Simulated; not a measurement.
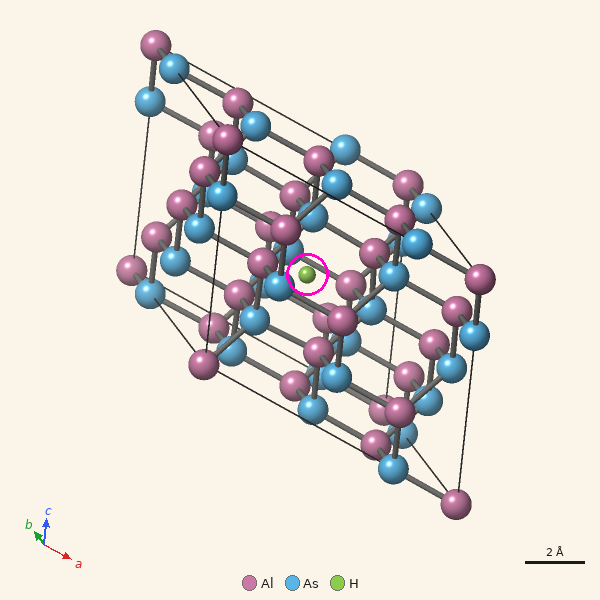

We look at a ball-and-stick model of the crystal slightly off an axis. Atoms at the boundary of the supercell (the box) are drawn once for each face, edge or corner they touch. The host is AlAs, in a cell of 32 sites, and the cell carries a charge of -1. A ring marks the defect's site.

Question: Which defect is modelled here, and what are its neighbours?

Answer: An interstitial hydrogen atom. It has no bonds drawn to it.

The atoms were relaxed in the host's cell with the program, DFT PBE, scalar-relativistic, plane waves, PAW.

Run time: the PBE relaxation behind this (33 atoms in its input) took 2.1 min (wall time) on 4 threads of AMD EPYC 7B13 (Zen 3), with a peak memory of 2.7 GiB. The machine was shared, and the program was a development build.
